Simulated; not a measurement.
Take the following structure.

```xyz
14
Lattice="3.8382 0.0000 0.0000 0.0000 12.9950 0.0000 0.0000 0.0000 3.8689" Properties=species:S:1:pos:R:3 pbc="T T T"
Ta    0.0000    1.8993    0.0827
Ta    1.9191    4.5982    3.7862
Ta    1.9191    8.3968    3.7862
Ta    0.0000   11.0957    0.0827
O     1.9191    2.4066    0.0077
O     0.0000    4.0909    3.8611
O     0.0000    8.9041    3.8611
O     1.9191   10.5884    0.0077
O     0.0000   11.0542    1.9630
O     1.9191    8.4383    1.9059
O     1.9191    4.5567    1.9059
O     1.9191    6.4975    3.8510
O     0.0000    0.0000    0.0178
O     0.0000    1.9408    1.9630
```

Say what kind of structure these coordinates give.

Answer. Its composition is Ta2O5. The lattice is primitive orthorhombic and the space group Pmmn (No. 59). The cell has 14 atoms, namely 4 Ta, 10 O. About every Ta there are six O at 1.88 to 2.19 Å. O takes three kinds of site: 4e with three Ta at 1.99 to 2.19 Å; 4e with two Ta in a linear arrangement at 1.88 to 1.99 Å; 2a with two Ta in a linear arrangement at 1.90 Å. Some metal-metal contacts may not be counted. The bonds build a three-dimensional framework.

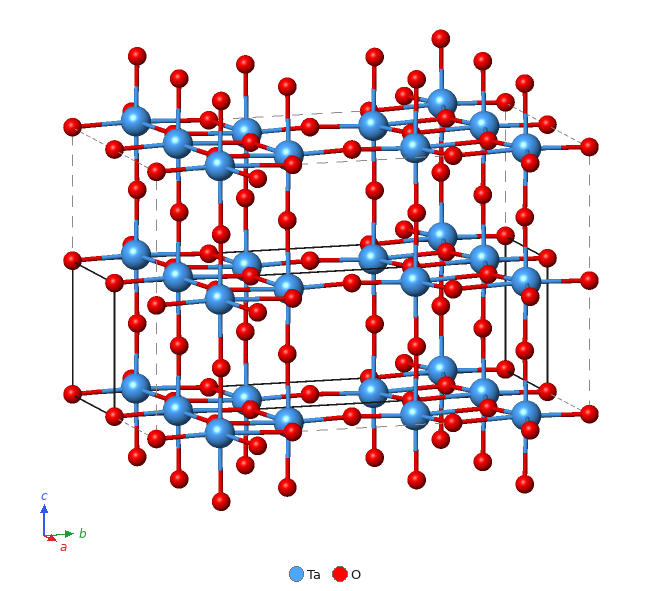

A ball-and-stick picture of a crystal structure, seen slightly off an axis. The conventional unit cell (solid box) is repeated to 2×1×2 cells. Some neighbours outside the box are added. Colours: tantalum blue, oxygen red.

The model was built from a structure listed in the Materials Project. What is shown is the relaxed result from DFT PBEsol, scalar-relativistic, plane waves, PAW.

Time and hardware: the PBEsol cell relaxation behind this (14 atoms in its input) took 3.3 min (wall time) on 4 threads of Arm Neoverse N1, with a peak memory of 0.92 GiB. Launch command: `dft run input.yaml --threads 4 --pin off --max-ram 12288MiB --backend cpu --events-out ev --progress --plain --runs-dir out`. The host was shared with other jobs. The program was a development build.
